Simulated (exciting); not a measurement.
# Bi (C2/m) in exciting: further runs, part 2 of 2

exciting sodium. The steps go on from the part before.

**3. Density of states, PBEsol+TS (atoms moved at random, drawn with an rms of 0.15 Å)**

input.xml reads:

```xml
<input>
  <title>Bi</title>
  <structure speciespath="./" tshift="false" cartesian="true">
    <crystal scale="1.88972612463">
      <basevect>3.488598000000 -3.132578000000 0.000000000000</basevect>
      <basevect>3.488598000000 3.132578000000 0.000000000000</basevect>
      <basevect>-1.260235000000 0.000000000000 3.113550000000</basevect>
    </crystal>
    <species speciesfile="Bi.xml" rmt="2.3">
      <atom coord="7.593381920206 0.121170635774 5.041544062994"/>
      <atom coord="3.006185141865 -0.033239196828 0.899132175379"/>
    </species>
  </structure>
  <groundstate do="fromscratch" ngridk="3 3 6" rgkmax="8" gmaxvr="14" lmaxapw="10" lmaxmat="10" lmaxvr="8" xctype="GGA_PBE_SOL" stype="Fermi Dirac" swidth="0.00499791" nempty="10" ValenceRelativity="iora*" epsengy="1e-05" epspot="1e-05" maxscl="60" outputlevel="high"/>
  <properties>
    <dos nwdos="400" winddos="-0.3 0.3" inttype="tetra" ngrdos="100" nsmdos="2" lmirep="true"/>
    <TSvdW/>
  </properties>
</input>
```

Potentials or basis: all-electron LAPW+lo, shipped species files, valence relativity iora*.

Launch:

```bash
$ OMP_NUM_THREADS=1 exciting_smp
```

Results (log left out):

* Band gap on the k mesh: none (metal or under the smearing width)
* All electrons inside the program's atomic spheres: Bi 79.77 (radii Bi 2.3 bohr)
* Dispersion energy per atom: -0.284 eV
* Density of states at the Fermi level: 1.36 states/eV per cell

Levels at points of the mesh, in eV from the Fermi level:
```csv
k point,band 13,band 14,band 15,band 16,band 17,band 18
"(0.00, 0.00, 0.00)",-3.18,-2.87,2.32,3.03,3.81,3.88
"(0.00, 0.00, 0.50)",-3.91,-2.69,-1.88,0.96,1.52,1.87
```

States per cell in windows of 1 eV (zero at the Fermi level; states under -8 eV left out):
| from (eV) | total | Bi1 p | Bi2 p | Bi1 d | Bi2 d | Bi1 s | Bi2 s |
| --- | --- | --- | --- | --- | --- | --- | --- |
| -8.0 | 0.00 | 0.00 | 0.00 | 0.00 | 0.00 | 0.00 | 0.00 |
| -7.0 | 0.00 | 0.00 | 0.00 | 0.00 | 0.00 | 0.00 | 0.00 |
| -6.0 | 0.00 | 0.00 | 0.00 | 0.00 | 0.00 | 0.00 | 0.00 |
| -5.0 | 0.42 | 0.05 | 0.05 | 0.00 | 0.00 | 0.00 | 0.00 |
| -4.0 | 1.43 | 0.18 | 0.18 | 0.00 | 0.00 | 0.02 | 0.02 |
| -3.0 | 1.86 | 0.25 | 0.25 | 0.01 | 0.01 | 0.03 | 0.03 |
| -2.0 | 1.30 | 0.19 | 0.19 | 0.01 | 0.01 | 0.02 | 0.02 |
| -1.0 | 1.07 | 0.16 | 0.16 | 0.01 | 0.01 | 0.02 | 0.02 |
| 0.0 | 0.97 | 0.15 | 0.15 | 0.01 | 0.01 | 0.02 | 0.02 |
| 1.0 | 1.56 | 0.25 | 0.25 | 0.01 | 0.01 | 0.02 | 0.02 |
| 2.0 | 1.87 | 0.32 | 0.32 | 0.02 | 0.02 | 0.01 | 0.01 |
| 3.0 | 1.08 | 0.21 | 0.21 | 0.01 | 0.01 | 0.00 | 0.00 |
| 4.0 | 0.65 | 0.11 | 0.11 | 0.01 | 0.01 | 0.00 | 0.00 |
| 5.0 | 1.19 | 0.05 | 0.05 | 0.04 | 0.04 | 0.01 | 0.01 |
| 6.0 | 1.27 | 0.05 | 0.05 | 0.04 | 0.04 | 0.01 | 0.01 |
| 7.0 | 1.80 | 0.07 | 0.07 | 0.05 | 0.05 | 0.02 | 0.02 |

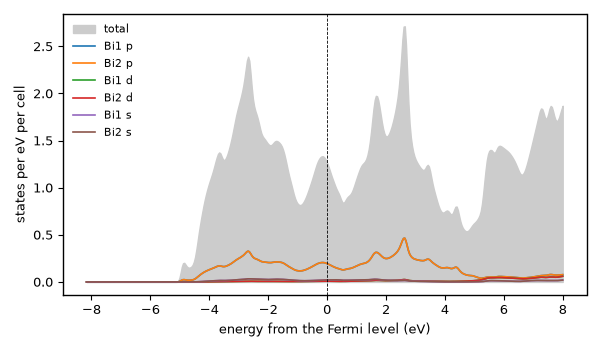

Density of states, up to where the computed bands end.

Caveat: the k mesh is coarse (spacing up to 0.47 Å⁻¹), so the values aren't converged; the dispersion energy is computed afterwards and isn't part of the total energy; the tetrahedron DOS on this energy grid can lose part of the weight of narrow d or f bands; spin-orbit coupling is left out, which moves the levels of the heavy elements.

**4. Density of states, LDA-HL+TS (atoms moved at random, drawn with an rms of 0.02 Å)**

input.xml reads:

```xml
<input>
  <title>Bi</title>
  <structure speciespath="./" tshift="false" cartesian="true">
    <crystal scale="8.8602486976">
      <basevect>0.744053017462 -0.668120578334 0.000000000000</basevect>
      <basevect>0.744053017462 0.668120578334 0.000000000000</basevect>
      <basevect>-0.268784667784 0.000000000000 0.664062260117</basevect>
    </crystal>
    <species speciesfile="Bi.xml" rmt="2.3">
      <atom coord="7.896046541649 0.001201702040 5.047204237012"/>
      <atom coord="2.925045438020 0.007742986545 0.830315756134"/>
    </species>
  </structure>
  <groundstate do="fromscratch" ngridk="3 3 6" rgkmax="8" gmaxvr="14" lmaxapw="10" lmaxmat="10" lmaxvr="8" stype="Fermi Dirac" swidth="0.00499791" nempty="10" ValenceRelativity="iora*" epsengy="1e-05" epspot="1e-05" maxscl="60" outputlevel="normal">
    <libxc exchange="XC_LDA_X" correlation="XC_LDA_C_HL"/>
  </groundstate>
  <properties>
    <dos nwdos="300" winddos="-0.3 0.3" inttype="tetra" ngrdos="100" nsmdos="1" lmirep="true"/>
    <TSvdW/>
  </properties>
</input>
```

Launch:

```bash
$ OMP_NUM_THREADS=1 exciting_smp
```

The run converged. Its results:

```
Band gap on the k mesh                            : none (metal or under the smearing width)
All electrons inside the program's atomic spheres : Bi 79.78 (radii Bi 2.3 bohr)
Dispersion energy per atom                        : -0.285 eV
Density of states at the Fermi level              : 1.36 states/eV per cell
```

Levels at points of the mesh, in eV from the Fermi level:
```
           k point  band 12  band 13  band 14  band 15  band 16  band 17  band 18  band 19
(0.00, 0.00, 0.00)    -9.32    -3.12    -2.82     2.79     2.98     3.64     4.01     4.16
(0.00, 0.00, 0.50)    -9.12    -3.99    -2.52    -1.67     1.11     1.42     1.52     6.12
```

States per cell in windows of 1 eV (zero at the Fermi level; states under -8 eV left out):
```
from (eV)  total  Bi1 p  Bi2 p  Bi1 d  Bi2 d  Bi1 s  Bi2 s
     -8.0   0.00   0.00   0.00   0.00   0.00   0.00   0.00
     -7.0   0.00   0.00   0.00   0.00   0.00   0.00   0.00
     -6.0   0.00   0.00   0.00   0.00   0.00   0.00   0.00
     -5.0   0.36   0.04   0.04   0.00   0.00   0.00   0.00
     -4.0   1.29   0.16   0.16   0.00   0.00   0.01   0.01
     -3.0   1.88   0.26   0.26   0.01   0.01   0.03   0.03
     -2.0   1.50   0.22   0.22   0.01   0.01   0.03   0.03
     -1.0   1.04   0.16   0.16   0.01   0.01   0.02   0.02
      0.0   0.90   0.14   0.14   0.01   0.01   0.02   0.02
      1.0   1.48   0.24   0.24   0.01   0.01   0.02   0.02
      2.0   2.03   0.34   0.34   0.02   0.02   0.02   0.02
      3.0   1.03   0.20   0.20   0.01   0.01   0.00   0.00
      4.0   0.69   0.13   0.13   0.01   0.01   0.00   0.00
      5.0   1.07   0.05   0.05   0.03   0.03   0.01   0.01
      6.0   1.26   0.05   0.05   0.04   0.04   0.01   0.01
      7.0   1.72   0.06   0.06   0.05   0.05   0.02   0.02
```

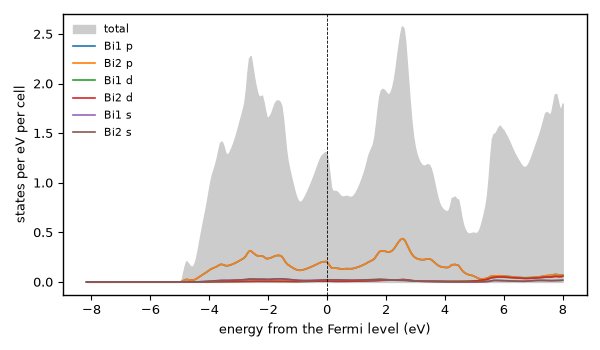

Density of states, up to where the computed bands end.

Caveat: the k mesh is coarse (spacing up to 0.47 Å⁻¹), so the values aren't converged; the dispersion energy is computed afterwards and isn't part of the total energy; the tetrahedron DOS on this energy grid can lose part of the weight of narrow d or f bands; spin-orbit coupling is left out, which moves the levels of the heavy elements.

**5. Overview**

```tsv
level	cell	k mesh	smearing	outputlevel	mesh quality	gap on the mesh (eV)
LDA	as given	5 × 5 × 8	gaussian 0.05 eV	normal	not flagged	none
PBEsol+TS	atoms moved at random, drawn with an rms of 0.15 Å	3 × 3 × 6	fermi-dirac 0.136 eV	high	coarse	none
LDA-HL+TS	atoms moved at random, drawn with an rms of 0.02 Å	3 × 3 × 6	fermi-dirac 0.136 eV	normal	coarse	none
```

Alike in all rows: task density of states; potentials or basis all-electron LAPW+lo, shipped species files, valence relativity iora*; no spin polarisation; rgkmax 8.

Caveats: some runs use coarse meshes; the tetrahedron DOS on this energy grid can lose part of the weight of narrow d or f bands; spin-orbit coupling is left out, which moves the levels of the heavy elements; the dispersion energy is computed afterwards and isn't part of the total energy (some runs).

Compare energies only between runs with the same functional and basis.
